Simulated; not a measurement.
# TiAl: what the fields show

The calculation's input:

```
crystal:
  lattice:
    - [2.8672622327, 0.0, 0.0]
    - [-1.4336311163, 2.4831219328, 0.0]
    - [0.0, 0.0, 4.678083]
  atoms:
    - { symbol: Ti, position: [0.0, 0.0, 0.0] }
    - { symbol: Al, position: [0.33333333, 0.66666667, 0.5] }
basis:
  ecutwfc: 500
kpoints:
  mp_grid: { grid: [18, 18, 10] }
hamiltonian:
  xc: r2scan
scf:
  occupations: { method: gaussian, width: 0.1 }
output:
  forces: true
  stress: true
  eigenvalues: true
  write_density: true
  write_potential: true
  elf: true
  volumetric_format: npy
relax:
  adjacent_minimum: "off"
  f_tol: 0.005
  max_steps: 80
  cell: { stress_tol: 0.05 }
```

Launched as:

```sh
dft run input.yaml --threads 2 --pin off --max-ram 5120MiB --backend cpu --events-out ev --progress --plain --runs-dir out
```

Below, planes, directions and counts refer to the conventional cell (a = 2.87 Å, b = 2.87 Å, c = 4.63 Å, α = 90.00°, β = 90.00°, γ = 120.00°).

The fields are those of the run's last geometry, not of the input's.

Space group P-6m2; a cell that goes back to a database of computed crystals (as listed there, or changed since), not necessarily the ambient phase; computed without spin polarisation.

The calculation used DFT r2SCAN, scalar-relativistic, plane waves, PAW.

The density is the valence pseudo-density of a PAW calculation; it isn't the true density close to the nuclei.

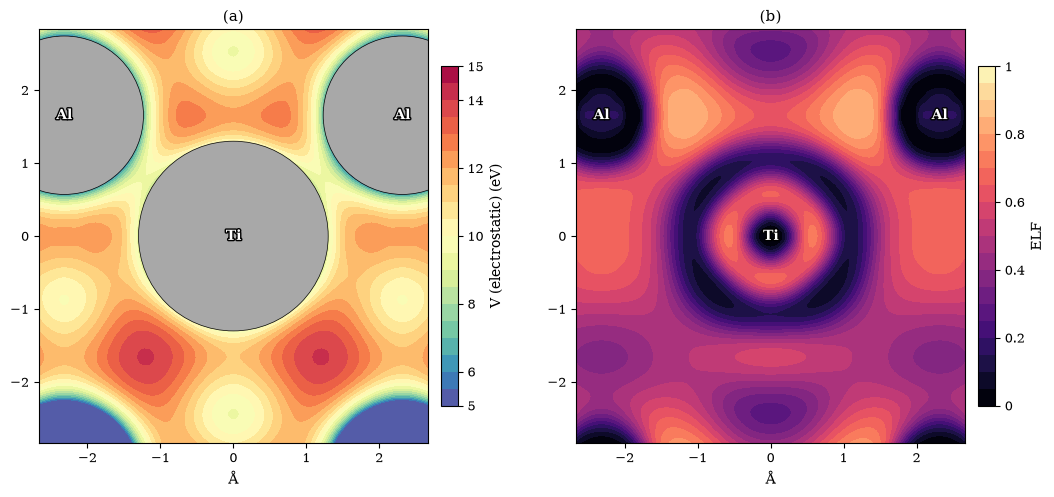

Figure 1. (a) electrostatic potential energy of an electron; (b) ELF on the (110) plane of the conventional cell. Grey discs cover the atomic cores in the potential map.

What do the fields say about this system?

Answer. The plane passes through Ti and Al nuclei. Ti–Al (2.85 Å): the ELF is about 0.40 at the midpoint. The features right at Ti lie inside the PAW spheres, where the map follows smoothed inner orbitals and isn't to be read closely. Outside the cores the potential energy rises away from the atoms and is highest about 2.0 Å from the nearest atoms; its zero is arbitrary.

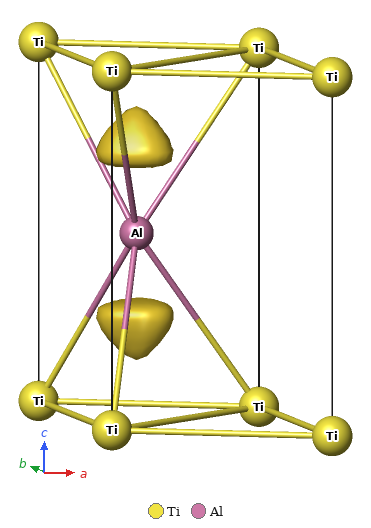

Figure 2. Isosurface of the ELF at 0.75 (yellow), seen slightly off an axis. Only the valence region is drawn (cores and ρ < 0.01 e/Å³ removed). Sticks mark near contacts.

What do the ELF domains correspond to?

Answer. At this value the surface marks out two pockets between the atoms, centred on no nucleus (multi-centre or interstitial), counted in one cell of 2 atoms. Regions shared between cells count once.


 Al–Al (2.87 Å): the ELF is about 0.60 at the midpoint.

Does the calculation make it a metal, or give it a gap?

Answer. It is metallic or semimetallic at this level of theory: no gap opens.
